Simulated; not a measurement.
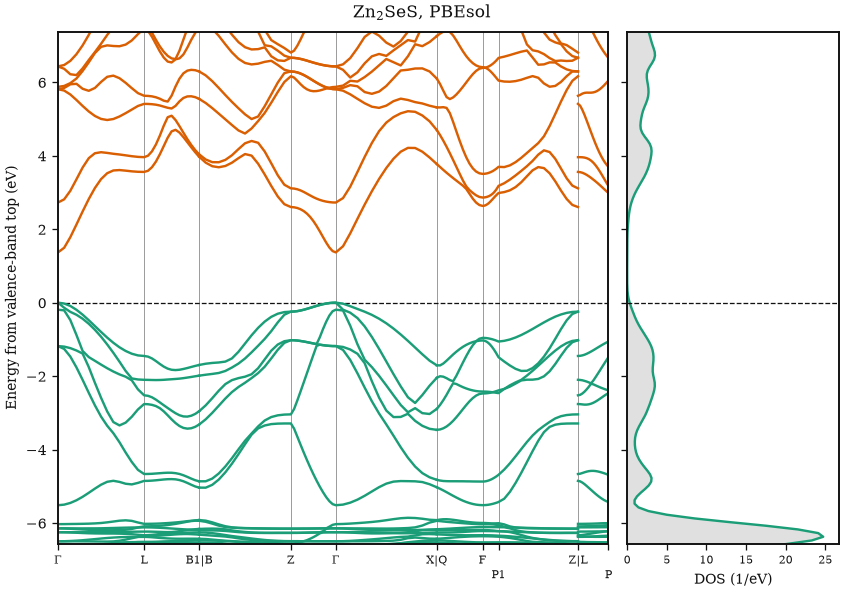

Band structure and density of states. Energies are counted from the top of the valence band. The DOS curve is built from the levels of the k mesh with Gaussians 0.55 eV wide, which also blur the band edges; ripples of that width can come from the mesh.

### What lattice type does the k path imply?

A rhombohedral lattice: the path Γ–L–B1|B–Z–Γ–X|Q–F–P1–Z|L–P runs through the special points of its Brillouin zone.

Structure: Zn₂SeS, space group R3m, 4 atoms in the primitive cell; a = 3.907 Å, c = 19.151 Å (hexagonal axes).

Level of theory: PBEsol, built-in PAW, no spin polarisation, no spin-orbit coupling, 8×8×8 k mesh, 420 eV cutoff, Fermi-Dirac smearing of 0.05 eV.

### Metal, semiconductor or insulator, and what is the gap?

A semiconductor. The gap along this path is 1.37 eV and direct: both edges lie at Γ.

### How much do the top valence band and the lowest conduction band disperse along the path?

The top valence band spans 1.8 eV and the lowest conduction band 3.3 eV.

### How many bands meet at the valence-band top?

Two bands meet at the valence-band top at Γ: it is doubly degenerate (spin aside). The next level lies only 0.19 eV lower.

### What are the direct gaps at F, P and Z?

The direct gaps are 3.59 eV at F, 4.04 eV at P and 2.85 eV at Z.

Spin-orbit coupling is left out, which matters for Se. The PAW data sets were made with another functional. LDA, GGA and most meta-GGA functionals understate gaps. The cell comes from a database of computed structures, and whether it is the stable form of this composition wasn't checked. In reduced coordinates of the cell that was run, L is (0.5, 0, 0), B1 is (0.5, 0.187, −0.187), B is (0.813, 0.5, 0.187), Z is (0.5, 0.5, 0.5), X is (0.344, 0, −0.344), Q is (0.656, 0.344, 0), F is (0.5, 0.5, 0), P1 is (0.656, 0.656, 0.187) and P is (0.813, 0.344, 0.344).

Cost: a run of the PBEsol band structure behind this (4 atoms in its input) took 49 s (wall time) on one thread of Intel Xeon at 2.3 GHz, with a peak memory of 0.5 GiB. Launch command: `dft run input.yaml --threads 1 --pin off --max-ram 3584MiB --backend cpu --events-out ev --progress --plain --runs-dir out`. The host was shared, and the program was a development build.
